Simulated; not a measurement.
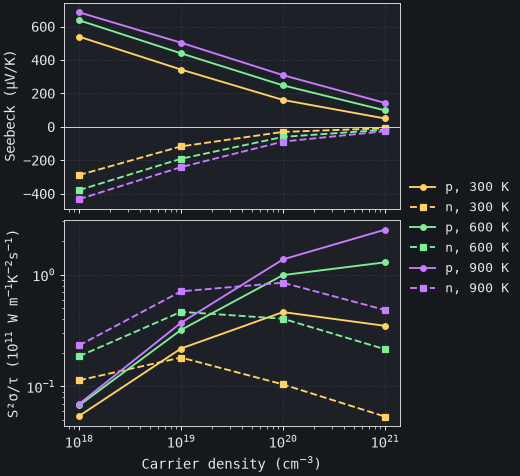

Seebeck coefficient and power factor over the relaxation time against doping (rigid bands, constant relaxation time, mean of three directions).

Input of the run:

```
crystal:
  lattice:
    - [-3.190494397, 3.3391202966, 3.3391197507]
    - [3.190494397, -3.3391202966, 3.3391197507]
    - [3.190494397, 3.3391202966, -3.3391197507]
  atoms:
    - { symbol: Sn, position: [0.9999983459, 0.2499983459, 0.75] }
    - { symbol: Sn, position: [1.6541e-06, 0.7500016541, 0.25] }
    - { symbol: Sn, position: [0.5, 0.5, 0.5] }
    - { symbol: Sn, position: [0.5, 0.0, 0.0] }
    - { symbol: O, position: [0.1939318139, 0.1939333452, 0.5000015313] }
    - { symbol: O, position: [0.69393444, 0.7500026921, 0.9439317479] }
    - { symbol: O, position: [0.1939318139, 0.6939302826, 0.9999984687] }
    - { symbol: O, position: [0.3060709443, 0.7500026921, 0.5560682521] }
    - { symbol: O, position: [0.6939290557, 0.2499973079, 0.4439317479] }
    - { symbol: O, position: [0.30606556, 0.2499973079, 0.0560682521] }
    - { symbol: O, position: [0.8060681861, 0.3060697174, 1.5313e-06] }
    - { symbol: O, position: [0.8060681861, 0.8060666548, 0.4999984687] }
basis:
  ecutwfc: 420
kpoints:
  mp_grid: { grid: [6, 6, 6] }
hamiltonian:
  xc: lda
scf:
  occupations: { method: gaussian, width: 0.02 }
output:
  eigenvalues: true
  states_by_energy: {}
checkpoint:
  read: start.run
  write: ck
  compress: false
  write_wavefunctions: false
  write_every: 100000
```

Launched with:
```bash
dft run input.yaml --threads 4 --pin off --max-ram 12288MiB --backend cpu --events-out ev --progress --plain --runs-dir out
```

> What are the Seebeck coefficients at 300 K and 10¹⁹ cm⁻³, and what do they say about the bands?

At 300 K and 10¹⁹ cm⁻³ the Seebeck coefficient is 342 μV/K for holes and −117 μV/K for electrons; the larger size for holes shows the larger density-of-states mass of the valence band.

> Which case has the largest power factor over τ?

The largest power factor over τ is for p type at 10²¹ cm⁻³ and 900 K, about 2.5 × 10¹¹ W m⁻¹ K⁻² s⁻¹.

> How does the Seebeck coefficient move with doping and temperature?

At 300 K it goes from 539 to 50 μV/K for holes and from −289 to −9 μV/K for electrons between 10¹⁸ cm⁻³ and 10²¹ cm⁻³, so its size falls as carriers are added. At 10¹⁹ cm⁻³ the hole value goes from 342 to 503 μV/K on heating to 900 K.

The bands are interpolated from a finite k mesh, so the values are approximate.

The calculation behind this (12 atoms in its input, 3 SCF iterations) took 16 min of wall time on 4 threads of Intel Xeon 6975P-C (Granite Rapids), with a peak memory of 3.4 GiB. The host was shared, so the time is rough. The program was a development build.
